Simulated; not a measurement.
GeO2, space group P3_121 (No. 152), a = 4.989 Å, b = 4.989 Å, c = 5.653 Å, α = 90.00°, β = 90.00°, γ = 120.00°

| site | Wyckoff | x | y | z |
| --- | --- | --- | --- | --- |
| Ge | 3a | 0.4475 | 0.0000 | 0.3333 |
| O | 6c | 0.3905 | 0.3078 | 0.2485 |

Source: the geometry relaxed in a fixed cell with DFT PBE, scalar-relativistic, plane waves, PAW.

**Describe the coordination of Ge.**

GeO4: a slightly distorted tetrahedron (coordination number 4, S = 0.18; next best see-saw, S = 8.3). Bonds: 2 × Ge–O 1.76 Å and 2 × Ge–O 1.77 Å. The next neighbour, not counted, lies at 3.16 Å.

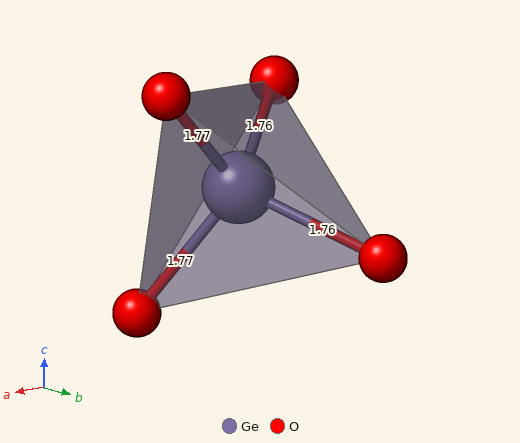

The polyhedron about Ge. Shape measures S are computed against regular polyhedra or, for capped shapes, the nearer of the equal-edge and equal-bond forms.

Time and hardware: the PBE relaxation behind this (9 atoms in its input) took 24 s of wall time on 2 threads of Arm Neoverse V2, with a peak memory of 0.42 GiB. The host was shared, so the time is rough. The program was a development build.
